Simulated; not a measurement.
## Electronic structure of BeTe in real space

Input

```
crystal:
  lattice:
    - [-0.0210060086, 5.570135734, 5.5695539691]
    - [5.5707274893, 0.0339587729, 5.5145891876]
    - [2.8302499376, 2.8024716692, -0.0279068065]
  atoms:
    - { symbol: Be, position: [0.005844107, -0.001526997, -0.0161196195] }
    - { symbol: Te, position: [0.3831706423, 0.3722711137, 0.7322844693] }
    - { symbol: Be, position: [0.001838401, 0.4925461674, 0.0047367076] }
    - { symbol: Te, position: [0.3763946898, 0.8683619627, 0.7492619281] }
    - { symbol: Be, position: [0.5038897104, -0.0044123627, 0.0006336371] }
    - { symbol: Te, position: [0.8795991336, 0.369662646, 0.7504437449] }
    - { symbol: Be, position: [0.4978608233, 0.5022353054, 0.0065795635] }
    - { symbol: Te, position: [0.8725230972, 0.8743544001, 0.750833561] }
kpoints:
  mp_grid: { grid: [6, 6, 6] }
hamiltonian:
  xc: pbesol
scf:
  occupations: { method: fermi_dirac, width: 0.05 }
relax:
  f_tol: 0.01
  cell: {}
  max_steps: 120
output:
  write_density: true
  write_potential: true
  elf: true
  volumetric_format: npy
```

Command:

```sh
dft run input.yaml --threads 2 --pin off --max-ram 2211MiB --backend cpu --events-out ev --progress --plain --runs-dir out
```

The fields are those of the run's last geometry, not of the input's.

Space group F-43m; a structure from a database of computed crystals, not necessarily the ambient phase; started from the database structure prototype, which need not be the ambient phase; changed on purpose from its base cell (shaken).

The calculation used DFT, PBEsol, plane waves, PAW.

Core electrons are frozen (PAW), and the valence fields are smoothed inside the atomic spheres.

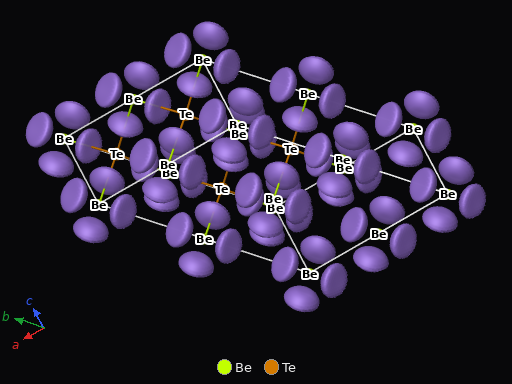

Figure 1. Isosurface of the electron localisation function at 0.75 (purple), seen at an oblique angle. Only the valence region is drawn (cores and ρ < 0.01 e/Å³ removed). Sticks mark near contacts.

Identify the bonds, lone pairs and shells in this picture.

At this value the surface marks out 16 regions between bonded Be–Te atoms (shared pairs), counted in one cell of 8 atoms. Any copies at cell faces, edges or corners count once. Profiles from the grid: Be–Te (2.43 Å): the ELF peaks at about 0.90 between the atoms: a covalent bond.

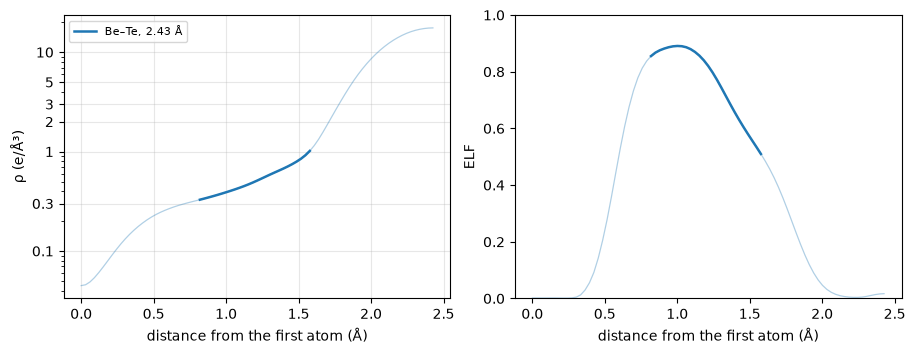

Figure 2. Valence pseudo-density and ELF along straight lines between neighbouring atoms. Thin, pale parts lie inside the atomic spheres.

What kind of bonding do the profiles show?

Be–Te (2.43 Å): ρ is about 0.51 e/Å³ halfway; the ELF peaks at about 0.90 between the atoms (localised, covalent bonding).

Does the calculation give a band gap?

It is gapped, with a Kohn–Sham gap of 1.8 eV on the k-point mesh, an upper bound to the gap of this method.

Run time: the PBEsol relaxation behind this (8 atoms in its input) took 3.4 min of wall time on 2 threads of Arm Neoverse V1, with a peak memory of 0.86 GiB. The host was shared, and the program was a development build.
